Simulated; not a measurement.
```yaml
crystal:
  lattice:
    - [3.11595, 0.00000, 0.00000]
    - [-1.55798, 2.69849, 0.00000]
    - [0.00000, 0.00000, 10.27672]
  atoms:
    - { symbol: Mg, position: [0.00000, 0.00000, 0.00000] }
    - { symbol: Mg, position: [0.66667, 0.33333, 0.33333] }
    - { symbol: Mg, position: [0.33333, 0.66667, 0.66667] }
    - { symbol: O, position: [0.33333, 0.66667, 0.09609] }
    - { symbol: O, position: [0.00000, 0.00000, 0.42942] }
    - { symbol: O, position: [0.66667, 0.33333, 0.76276] }
    - { symbol: O, position: [0.33333, 0.66667, 0.23724] }
    - { symbol: O, position: [0.00000, 0.00000, 0.57058] }
    - { symbol: O, position: [0.66667, 0.33333, 0.90391] }
```

Space group R-3m; a cell that goes back to a database of computed crystals (as listed there, or changed since), not necessarily the ambient phase; PAW files of the earlier set (soft_1).

Theory: DFT LDA, scalar-relativistic, plane waves, PAW.

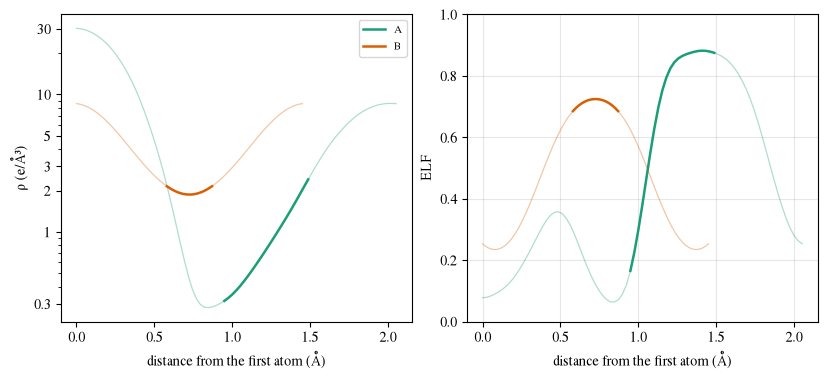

MgO2. Valence charge density (pseudo) and electron localisation function along straight lines between neighbouring atoms. Thin, pale parts lie inside the atomic spheres.

The density is the valence pseudo-density of a PAW calculation; it isn't the true density close to the nuclei.

Q: Which curve belongs to which contact (Mg–O and O–O)? The first atom named is at distance zero.

A: Curve A: Mg–O (2.05 Å): the density is about 0.38 e/Å³ at the midpoint; the ELF peaks at about 0.90 in the valence shell of O, 0.6 Å from its nucleus, and is about 0.40 at the midpoint; a closed-shell, largely ionic contact. Curve B: O–O (1.45 Å): the density is about 1.9 e/Å³ at the midpoint; the ELF peaks at about 0.70 between the atoms.

Cost: a run of the LDA cell relaxation behind this (3 atoms in its input) needed 8.3 s of wall time on 2 threads of Arm Neoverse N1, with a peak memory of 0.33 GiB. Launch command: `dft run input.yaml --threads 2 --pin off --max-ram 4096MiB --backend cpu --events-out ev --progress --plain --runs-dir out`. The host was shared, and the program was a development build.
